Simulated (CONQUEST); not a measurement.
## A series of single points on InAs

System: InAs (F-43m, 4 atoms in the cell).
Method: Kohn-Sham DFT of a periodic cell, PBEsol, PseudoDojo NC PBEsol, no spin polarisation (CONQUEST 1.3).

The 7 runs differ only in the geometry, by an even scaling of the cell at fixed fractional positions. The structure derives from an entry of the Crystallography Open Database.

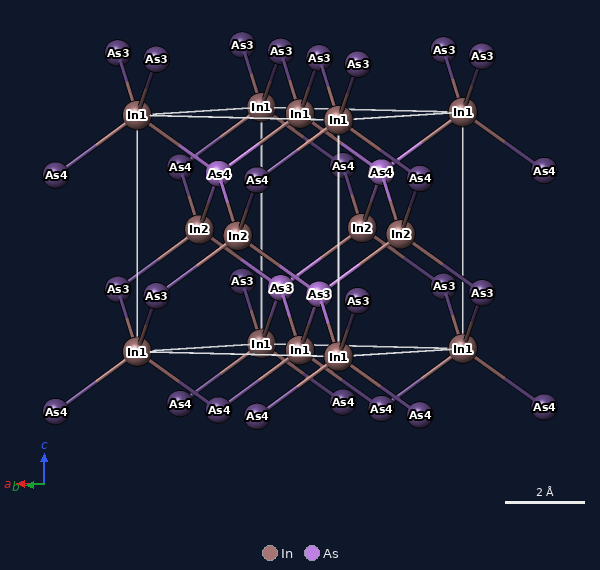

Figure 1. The structure of run 4 (ball-and-stick view of the cell 2 times as large as that of the calculation, set on its symmetry axes, seen at an oblique angle; neighbours outside the cell are drawn fainter; atoms are numbered from 1 in the order of the input). An atom can appear more than once, as a periodic image.

**Input of run 4**
```
IO.Title InAs
IO.Coordinates coords.dat
IO.FractionalAtomicCoords T
IO.Iprint 2
IO.Iprint_init 1
General.NumberOfSpecies 2
General.PseudopotentialType hamann
AtomMove.TypeOfRun static
AtomMove.FullStress T
Grid.PointsAlongX 40
Grid.PointsAlongY 40
Grid.PointsAlongZ 60
DM.SolutionMethod diagon
Diag.MPMesh T
Diag.GammaCentred T
Diag.MPMeshX 6
Diag.MPMeshY 6
Diag.MPMeshZ 5
Diag.kT 0.00183747
minE.SCTolerance 1e-6
SC.MaxIters 100
IO.AtomChargeOutput T
%block ChemicalSpeciesLabel
1 114.820 In
2 74.920 As
%endblock
```

Command:
```bash
OMP_NUM_THREADS=1 Conquest
```

Lattice vectors (Å) and fractional positions of run 4:
```
   4.268097    0.000000    0.000000
   0.000000    4.268097    0.000000
   0.000000    0.000000    6.036000
In  0.000000  0.000000  0.000000
In  0.500000  0.500000  0.500000
As  0.000000  0.500000  0.250000
As  0.500000  0.000000  0.750000
```

Run 3 has the same physical settings and fractional positions; its lattice vectors (Å) are:
```
   4.239451    0.000000    0.000000
   0.000000    4.239451    0.000000
   0.000000    0.000000    5.995489
```

**Results, with one run withheld**

```tsv
run	volume per atom (Å³)	free energy per atom, from the lowest run given (meV)	pressure (GPa)	gap on the mesh (eV)
1	25.840	50.14	6.80	0.11
2	26.389	30.04	4.98	0.00
3	26.939	?	?	?
4	27.489	6.02	2.05	0.00
5	28.039	1.00	0.88	0.00
6	28.588	0.00	−0.31	0.00
7	29.138	2.76	−1.31	0.00
```

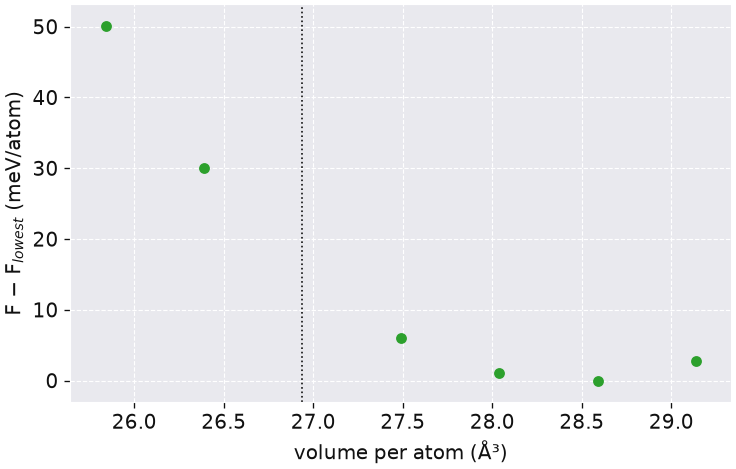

Figure 2. Free energy per atom of the runs given; the dotted line marks run 3.

Fit the runs given and predict run 3.

A cubic polynomial in V^(−2/3) (the Birch–Murnaghan form), fitted to the 6 runs given, misses them by at most 0.04 meV per atom. With x = V^(−2/3) − 0.10966 Å⁻², it reads F = 5.3801 + 4651.7 x + 9.9446e+05 x² + 1.7594e+06 x³ (meV per atom). At run 3 it gives 15.52 meV per atom, and the run itself gives 15.53. The slope of the fit gives a pressure −dF/dV of 3.48 GPa there, and the run prints 3.49 GPa. The fit has its minimum at 28.449 Å³ per atom, where V d²F/dV² gives 56.6 GPa: the bulk modulus at this level, since symmetry fixes the shape and the positions. The gap on the mesh lies between 0.00 eV (run 2) and 0.11 eV (run 1); run 3 has 0.00 eV. These are gaps of this functional on this mesh, which can miss the band edges; they aren't the measured gap.

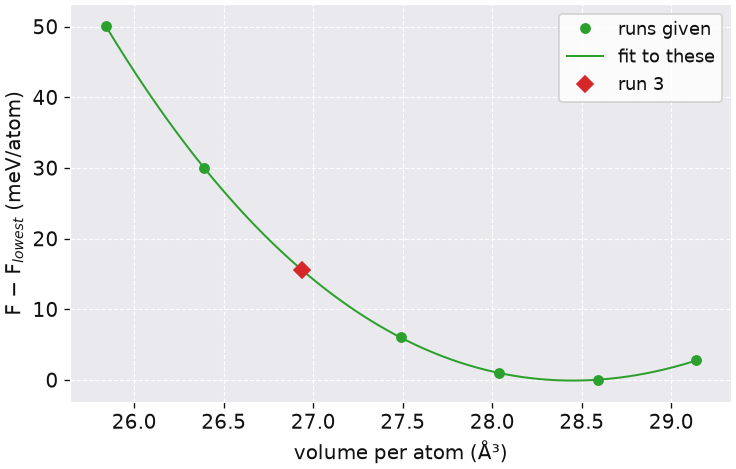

Figure 3. The fit and the withheld run.

**Some lines of the output (run 3)**
```
[...]
          DFT Total Energy                 :      -344.422372550684827 Ha
          Free Energy (E-TS)               :      -344.446502844910981 Ha
          DFT Total Energy                 :      -344.445051163536732 Ha
          Free Energy (E-TS)               :      -344.445615729793246 Ha
          DFT Total Energy                 :      -344.445439509111566 Ha
          Free Energy (E-TS)               :      -344.445518256127912 Ha
          DFT Total Energy                 :      -344.445463500894448 Ha
          Free Energy (E-TS)               :      -344.445517045027827 Ha
          DFT Total Energy                 :      -344.445464513421314 Ha
          Free Energy (E-TS)               :      -344.445517177054398 Ha
          DFT Total Energy                 :      -344.445464686206890 Ha
      | Free Energy as E-TS      =      -344.445517177054398 Ha
      |* DFT total energy        =      -344.445464686206890 Ha
    force: Average pressure:      3.49311997 GPa
```

Notes: With a small basis of atomic orbitals these values can differ much from converged plane-wave results.

Run times: 7 timed runs behind this (PBEsol equation of state) needed 48 to 54 s of wall time each (median 51 s), on one thread of Intel Xeon Platinum 8488C (Sapphire Rapids). The hosts were shared with other jobs.
